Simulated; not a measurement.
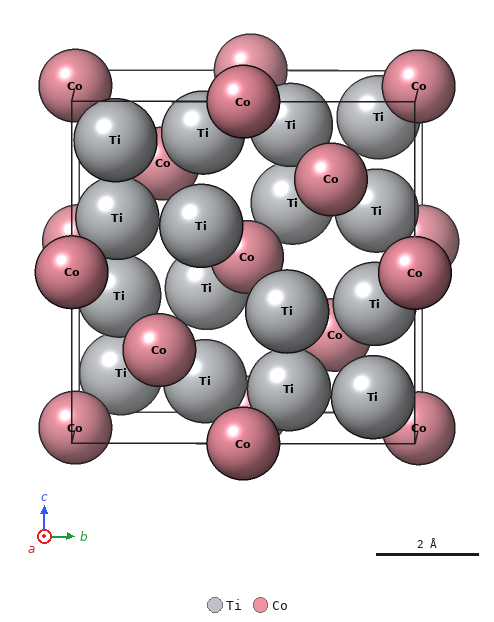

The structure (spheres-only view of the cell 4 times as large as that of the calculation, set on its symmetry axes, seen at an oblique angle). An atom can appear more than once, as a periodic image.

## Run report: Ti$_{2}$Co, phonon calculation

Ti$_{2}$Co (Fd-3m, 6 atoms in the cell), computed with DFT PBEsol, scalar-relativistic, plane waves, PAW, spin-polarised.

The structure derives from an entry of the Crystallography Open Database. It belongs to a series of runs on one base structure; here: zone-centre phonons at 15 GPa. Figures and captions count atoms from 1; the log counts them from 0 in places.

Log:
```
Engine: dft, aarch64-unknown-linux-gnu
Pseudopotentials: kind: paw
Pseudopotential: Ti, paw, valence charge 12, recommended cutoff 420 eV (normal), Ti.paw
Pseudopotential: Co, paw, valence charge 17, recommended cutoff 420 eV (normal), Co.paw
Functional definition: PBEsol
  exchange = pbesol_x
  correlation = pbesol_c
Crystal: 6 atoms, lattice volume = 76.682 Å³
Basis set: ecut = 420 eV, 1459 PW (Γ), exchange–correlation on 64×64×64 points (8 copies of the dense FFT grid, shifted against one another)
Bands: 50, of which v1, the nominal top of the filled ones, is band 41 counted from 1 (40 counted from 0)
Symmetry: 48 space group operations
Space group: Fd-3m (ITA 227), of the structure as read, at distance tolerance 4.2e-5 Å
Magnetic group: BNS 227.128 (UNI 1630), of the structure as read, at distance tolerance 4.2e-5 Å
k-points: 47 of 1000
Non-local potential: Ti, projectors of the file, l = 0: 3, l = 1: 2, l = 2: 3, l = 3: 1
Non-local potential: Co, projectors of the file, l = 0: 3, l = 1: 2, l = 2: 3, l = 3: 1
PAW form: soft (Blöchl's): semilocal exchange-correlation on the pseudo side does not see the compensation charge
PAW frozen core: Ti, regenerated for the run's functional, and the local potential with it (the file was generated under x = pbe(κ = 0.804, μ = 0.2195149727645171), c = pbe(β = 0.06672455060314922))
PAW frozen core: Co, regenerated for the run's functional, and the local potential with it (the file was generated under x = pbe(κ = 0.804, μ = 0.2195149727645171), c = pbe(β = 0.06672455060314922))
PAW one-centre angular grid: Ti, 590 points (default); XC on 64 Gauss nodes
PAW one-centre angular grid: Co, 590 points (default); XC on 64 Gauss nodes
Initial density: superposition of atomic densities (chi_scale 0.1, normalization cell)
Starting moments: Σ|m| = 1.12 μB on 2 of 6 sites
Initial wavefunctions: pseudopotential atomic-orbital guess
Functional: x = pbesol(κ = 0.804, μ = 0.12345679012345678), c = pbesol(β = 0.046)
SCF 1 converged in 15 iterations: F = -20078.721010 eV  dr2 = 3.66e-8
  greatest PAW one-centre occupation: 1.000 electrons in one spin orbital (limit 2), on the Co atom at site 5 (counted from 0), in its partial waves of l = 0
a single point of the input's cell can leave the moments in the input for a lower state (scf.lower_state_search): this run first made a single point of its cell. This run's own SCFs start from the density of the state that the single point found, with the moments in the input. The single point stayed on the moments in the input.
k-points: 282 of 1000 (irreducible under 2 space group operations, time reversal used)
Initial density: read from a saved state, or passed on in memory by an earlier SCF of this step, an earlier step, the calling program or the single point that the run made first
Stability of the state it starts from, as read at its close in the collinear treatment: not read negative (Ritz values of 1 − χ₀K, real part plus size of imaginary part, from 0.21 to 0.28, by its mixing steps under the symmetry group of the SCF that read it); its run was given moments
Starting moments: Σ|m| = 1.12 μB on 2 of 6 sites; this step starts from the density that it was given
iter 1 solved again at ethr=8.73e-8 eV; its pass at ethr=3.10e-3 eV (dr2=7.16e-5 eV) is discarded
SCF iter   1: F=—  HF=-20078.721010 eV  |F-HF|=—  |Δ(HF+E_count)|=         —  Δρ=3.65e-6 (↑2.21e-6 ↓3.65e-6)  dr2=1.77e-9  dr2_m=5.97e-9  M=1.006 μB ∫|m|=1.283 μB  β_m=0.65  ethr=8.73e-8  ⟨swp⟩=3.9  Hψ=170069  notcnv=0
eigensolver tolerance schedule: the retry pair's looser diagonalisation over-reported the residual by 40363.84 of it (diagonalisation noise at an unbounded share of the residual, at the tolerance the schedule requests for it); recorded, not acted on — ethr = c·dr2/N_el stays at c = 1.0e-1
preconditioner: auto → Kerker (q_TF=auto, 2.164 Å⁻¹)  [metal: Δε(μ)=0.005 eV  Ē_g=3.425 eV  σ=0.200 eV  W_gap=0.01  n_scr=14 (ndim 8)  ℏωp=24.7 eV  f_vac=0.000  D(μ)=9.06/eV (n_scr^D=136)]
spin=Collinear: Kerker preconditioning applied to the charge; magnetization (m = ρ↑ − ρ↓) channel mixes plain (no charge-response kernel on spin).
SCF iter   2: F=—  HF=-20078.721010 eV  |F-HF|=—  |Δ(HF+E_count)|=   1.54e-9  Δρ=3.63e-6 (↑3.63e-6 ↓1.73e-6)  dr2=1.50e-9  dr2_m=4.88e-9  M=1.006 μB ∫|m|=1.283 μB  β_m=0.65  ethr=2.16e-12  ⟨swp⟩=3.6  Hψ=75164  notcnv=0
SCF iter   3: F=—  HF=-20078.721010 eV  |F-HF|=—  |Δ(HF+E_count)|=  1.13e-10  Δρ=1.87e-6 (↑8.27e-7 ↓1.87e-6)  dr2=5.29e-10  dr2_m=1.24e-9  M=1.006 μB ∫|m|=1.283 μB  β_m=0.82  ethr=1.83e-12  ⟨swp⟩=2.0  Hψ=51944  notcnv=0
SCF iter   4: F=—  HF=-20078.721010 eV  |F-HF|=—  |Δ(HF+E_count)|=  6.91e-11  Δρ=8.52e-7 (↑8.52e-7 ↓7.78e-7)  dr2=1.53e-11  dr2_m=4.60e-10  M=1.006 μB ∫|m|=1.283 μB  β_m=0.91  ethr=1.00e-12  ⟨swp⟩=2.0  Hψ=42935  notcnv=0
SCF iter   5: F=—  HF=-20078.721010 eV  |F-HF|=—  |Δ(HF+E_count)|=  7.28e-12  Δρ=2.56e-7 (↑1.22e-7 ↓2.56e-7)  dr2=6.49e-11  dr2_m=4.64e-12  M=1.006 μB ∫|m|=1.283 μB  β_m=0.96  ethr=1.00e-12  ⟨swp⟩=1.5  Hψ=33142  notcnv=0
SCF iter   6: F=—  HF=-20078.721010 eV  |F-HF|=—  |Δ(HF+E_count)|=  3.27e-11  Δρ=1.96e-7 (↑7.06e-8 ↓1.96e-7)  dr2=1.35e-11  dr2_m=1.16e-11  M=1.006 μB ∫|m|=1.283 μB  β_m=0.98  ethr=1.00e-12  ⟨swp⟩=1.3  Hψ=28391  notcnv=0
SCF iter   7: F=—  HF=-20078.721010 eV  |F-HF|=—  |Δ(HF+E_count)|=  3.64e-12  Δρ=1.01e-7 (↑8.75e-8 ↓1.01e-7)  dr2=3.12e-12  dr2_m=5.90e-12  M=1.006 μB ∫|m|=1.283 μB  β_m=0.99  ethr=1.00e-12  ⟨swp⟩=1.0  Hψ=28231  notcnv=0
SCF iter   8: F=—  HF=-20078.721010 eV  |F-HF|=—  |Δ(HF+E_count)|=  7.28e-12  Δρ=4.98e-8 (↑4.98e-8 ↓3.12e-8)  dr2=1.86e-12  dr2_m=6.16e-13  M=1.006 μB ∫|m|=1.283 μB  β_m=0.99  ethr=1.00e-12  ⟨swp⟩=1.0  Hψ=28206  notcnv=0
SCF iter   9: F=—  HF=-20078.721010 eV  |F-HF|=—  |Δ(HF+E_count)|=    0.00e0  Δρ=1.02e-7 (↑3.63e-8 ↓1.02e-7)  dr2=1.60e-11  dr2_m=7.57e-13  M=1.006 μB ∫|m|=1.283 μB  β_m=1.00  ethr=1.00e-12  ⟨swp⟩=1.0  Hψ=28200  notcnv=0
SCF iter  10: F=-20078.721010 eV  HF=-20078.721010 eV  |F-HF|=0.00e0  |Δ(HF+E_count)|=  3.64e-12  Δρ=5.70e-8 (↑2.63e-8 ↓5.70e-8)  dr2=5.67e-12  dr2_m=1.73e-13  M=1.006 μB ∫|m|=1.283 μB  ethr=1.00e-12  ⟨swp⟩=2.8  Hψ=86451  notcnv=0
SCF 2 converged in 10 iterations: F = -20078.721010 eV  dr2 = 5.67e-12
DFPT response loops at Γ: preconditioner auto → Kerker (q_TF=auto, 2.759 Å⁻¹) (partly filled bands, converged f_vac=0.000); β = 1.00, the filter's whole step (`scf.mixing.beta` (0.30) is not read by the response loops under this deck's `scf.mixing.preconditioner`; to damp them name `kerker` or `kerker_dos`, under which they read `scf.mixing.beta`, and type it under 1.00, their step now; both keys bind the ground state too); Broyden in place of MSR1
the response loops of the zone centre start from zero, take more passes and end by a threshold: the memory limit or budget leaves too little room for the subspace of the ground state's own states beside the solves, or none could be made (phonons.method)
SCF converged after 10 iterations
Magnetization: 1.0059 μB (41.5030 up, 40.4970 down)
Absolute magnetization: 1.3014 μB (∫|ρ↑−ρ↓|, with the PAW one-centre terms)
Spin contamination: 0.0747 ħ² per cell (⟨S²⟩ above its minimum at these occupations)
Per-site moments (μB) at R_I (Å): [(0.018396601791663445, 0.9835505269884353), (0.01839660179166365, 0.9835505269884353), (0.01839660179166368, 0.9835505269884353), (0.018396601791663653, 0.9835505269884353), (0.5050675811791968, 1.1533152230922992), (0.5050675811791968, 1.1533152230922992)]
Free energy (F): -20078.721010 eV
Harris-Foulkes:  -20078.721010 eV  (|F-HF|=0.00e0)
Internal energy: -20078.539886 eV  (E = F + TS)
E sigma→0 (E₀):  -20078.630448 eV
Entropy (-TS):   -0.181124 eV (-30.187 meV/atom)
Fermi energy:    16.963030 eV
--- Per-component energies (eV) ---
  E_band       = -946.961762
  E_kinetic    = 2031.310477
  E_local      = -8977.373941  (includes V_loc(G=0)·N_el)
  E_nonlocal   = 953.072779
  E_hartree    = 3809.084577
  E_xc         = -711.118691
  E_vxc        = -906.891940  (∫ρ·V_xc dr)
  E_paw        = -7060.706779  (= ΣΔE_a)
  E_vpaw       = -1665.248634  (= ΣTr[D̂ρ^β])
  E_aug_tail   = 0.000509  (compensation charges beyond the density's cutoff)
  E_ewald      = -10123.743192
  E_core_change = 0.934376  (= ΣΔE_core)
  E_smearing   = -0.181124  (= −TS)
  E_closure    = 0.000000  (closes the sum)
  Σ components = -20078.721010   (vs F -20078.721010, Δ=0.00e0)
--- Band table (eV; the first three rows and the last of 564) ---
  k-point 0 ↑: bands = ["-77.5376", "-77.5337", "-40.9364", "-40.9364", "-40.9364", "-40.9209", "-40.9209", "-40.9209", "-39.0704", "-38.3562", "-38.3562", "-38.3562", "-17.2479", "-15.8159", "-15.8159", "-15.8159", "-15.3524", "-15.3524", "-14.2851", "-14.2851", "-14.2851", "-14.0483", "-14.0483", "-14.0483", "10.4057", "12.6104", "14.2822", "14.2822", "14.2822", "14.6345", "14.6345", "14.6345", "15.2430", "15.2430", "15.6727", "15.6727", "15.6727", "15.7685", "15.7685", "16.8632", "16.8632", "16.8632", "16.8926", "16.8926", "20.9448", "20.9448", "20.9448", "21.2243", "21.2243", "21.2243"]
  k-point 1 ↑: bands = ["-77.5375", "-77.5338", "-40.9365", "-40.9365", "-40.9363", "-40.9212", "-40.9208", "-40.9208", "-39.0580", "-38.3702", "-38.3564", "-38.3564", "-17.2030", "-15.8056", "-15.7949", "-15.7949", "-15.3429", "-15.3429", "-14.3120", "-14.3120", "-14.2850", "-14.1174", "-14.0572", "-14.0572", "10.5245", "12.7178", "14.3132", "14.3132", "14.3214", "14.4718", "14.6815", "14.6815", "15.2706", "15.2706", "15.6854", "15.6854", "15.7137", "15.7965", "15.7965", "16.8482", "16.8600", "16.8600", "16.9335", "16.9335", "20.6104", "20.7215", "20.7215", "20.9273", "20.9754", "20.9754"]
  k-point 2 ↑: bands = ["-77.5373", "-77.5340", "-40.9368", "-40.9368", "-40.9362", "-40.9217", "-40.9205", "-40.9205", "-39.0228", "-38.4093", "-38.3566", "-38.3566", "-17.0794", "-15.7690", "-15.7402", "-15.7402", "-15.3085", "-15.3085", "-14.3977", "-14.3977", "-14.3133", "-14.2848", "-14.0741", "-14.0741", "10.8706", "13.0017", "14.1282", "14.3888", "14.3888", "14.4284", "14.8148", "14.8148", "15.3124", "15.3124", "15.7320", "15.7526", "15.7526", "15.8716", "15.8716", "16.8044", "16.8099", "16.8099", "17.1238", "17.1238", "19.6910", "20.0310", "20.0310", "20.5679", "20.8085", "20.8085"]
  k-point 281 ↓: bands = ["-76.9512", "-76.9493", "-40.3656", "-40.3655", "-40.3655", "-40.3497", "-40.3470", "-40.3470", "-38.8768", "-38.5264", "-38.3389", "-38.3389", "-16.6719", "-15.6014", "-15.6014", "-15.2497", "-15.2418", "-14.9589", "-14.9589", "-14.8652", "-14.8652", "-14.2778", "-14.0677", "-14.0677", "12.6669", "13.0263", "13.4820", "14.7574", "14.8327", "14.8327", "15.4593", "15.4593", "15.5730", "15.5730", "16.3836", "16.3836", "16.4994", "16.5235", "16.5235", "16.7876", "16.8131", "16.8131", "18.1249", "18.1825", "18.1825", "18.7352", "18.7939", "18.7939", "20.0077", "20.0077"]
--- Phonons (Γ-DFPT): 2 representative perturbations + reference, on 282 of 1000 k-points (Σ response iterations 25) ---
  k mesh reduced under 2 symmetry operations, with k and −k counted as one. Each operation leaves every solved perturbation unchanged. A smaller set is not used because it would not reduce the number of displacements times k-points to solve
  ASR residual: 1.033e-4 → 0.000e0 eV/Å²; symmetrization residual: 1.392e-5 eV/Å²
  ASR residual per site (eV/Å²): 3.62e-5 3.62e-5 3.62e-5 3.62e-5 1.03e-4 1.03e-4
  Γ frequencies (cm⁻¹): -151.57 -151.57 -151.57 -90.42 -90.42 0.00 0.00 0.00 161.30 161.30 161.30 179.14 179.14 179.14 269.83 269.83 269.83 509.52
  non-analytic LO–TO correction: not included (Born effective charges unavailable; polar crystals: no LO–TO splitting at Γ)
--- Löwdin populations: 6 sites ---
  site symbol       q [e]    m [muB]
     0     Ti     11.9676     0.0059
     1     Ti     11.9676     0.0059
     2     Ti     11.9676     0.0059
     3     Ti     11.9676     0.0059
     4     Co     16.6823     0.5083
     5     Co     16.6823     0.5083
  spilling = 0.009331 (of n_electrons = 82.000000)
```

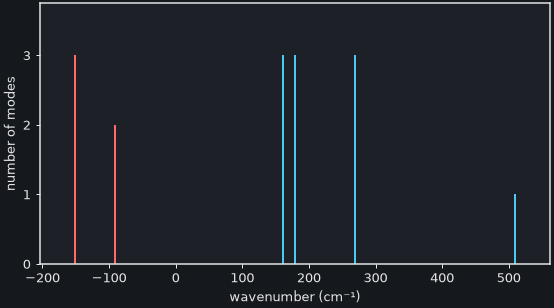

Optical phonons at the zone centre (no LO–TO term); neighbouring modes closer than 3 cm⁻¹ are counted in one stick, and imaginary ones are drawn at negative wavenumbers. 15 modes from 152i to 510 cm⁻¹, 5 imaginary beyond 8i (152i, 152i, 152i, 90i cm⁻¹): the structure is unstable at the zone centre.

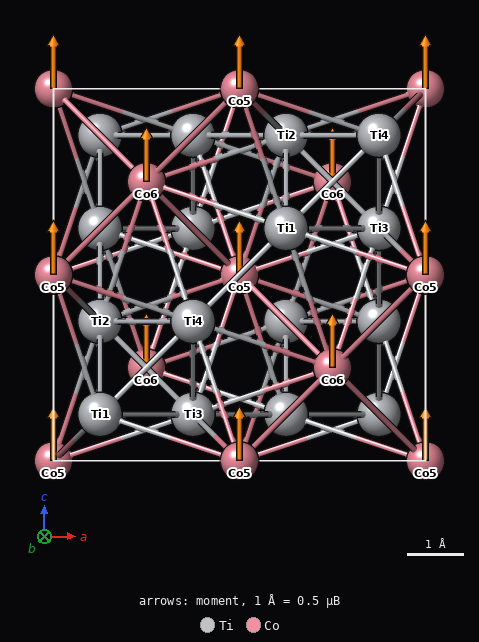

Magnetic moments of the sites as orange arrows (ball-and-stick view of the cell 4 times as large as that of the calculation, set on its symmetry axes, along the b axis; atoms are numbered from 1 in the order of the input); small moments hardly show. The run is collinear, so the axis drawn is arbitrary. Site moments: Co5, Co6 (0.51 μB). They are counted near the atoms and needn't add up to the moment of the cell.

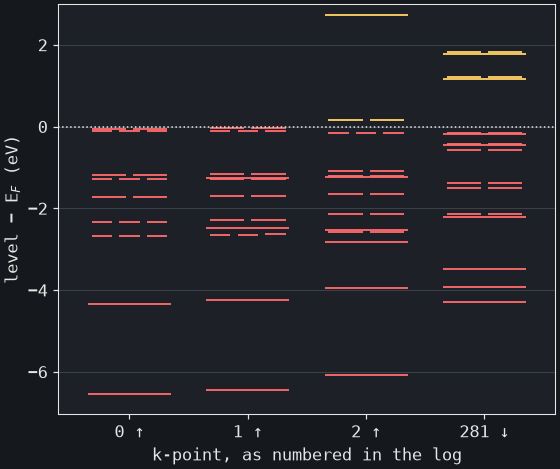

Kohn–Sham levels near the Fermi level (dotted) at the few k-points that the log prints; levels within 0.02 eV of each other stand side by side. The system is metallic on the full mesh.

This output came from the following input.

Input file:
```yaml
crystal:
  lattice:
    - [0.0, 3.3720011989, 3.3720011989]
    - [3.3720011989, 0.0, 3.3720011989]
    - [3.3720011989, 3.3720011989, 0.0]
  atoms:
    - { symbol: Ti, position: [0.125, 0.125, 0.125] }
    - { symbol: Ti, position: [0.625, 0.125, 0.125] }
    - { symbol: Ti, position: [0.125, 0.125, 0.625] }
    - { symbol: Ti, position: [0.125, 0.625, 0.125] }
    - { symbol: Co, position: [0.5, 0.5, 0.5], spin: 0.56 }
    - { symbol: Co, position: [0.75, 0.75, 0.75], spin: 0.56 }
basis:
  ecutwfc: 420
kpoints:
  mp_grid: { grid: [10, 10, 10] }
hamiltonian:
  xc: pbesol
scf:
  occupations: { method: gaussian, width: 0.2 }
output:
  eigenvalues: true
  populations: true
magnetization:
  spin_polarized: true
phonons:
  method: dfpt
  eigenvectors: true
```

Run as:
```bash
dft run input.yaml --threads 2 --pin off --max-ram 6144MiB --backend cpu --events-out ev --progress --plain --runs-dir out
```

Summary:

| quantity | value |
| --- | --- |
| outcome | converged |
| space group (tolerance 0.01 Å) | Fd-3m (227) |
| electrons treated | 82 |
| free energy | −20078.7210 eV |
| Fermi energy | 16.963 eV |
| gap on the k-point mesh | none (metallic) |
| net moment of the cell | 1.01 μB |
| integrated absolute moment | 1.30 μB |
| hardware | 2 threads of Arm Neoverse V2, 24 GiB of memory available, shared host |
| wall time | 17 min (CPU time 34 min) |
| peak memory | 3.9 GiB |

Remarks:

Results are sensitive to the k-point mesh.
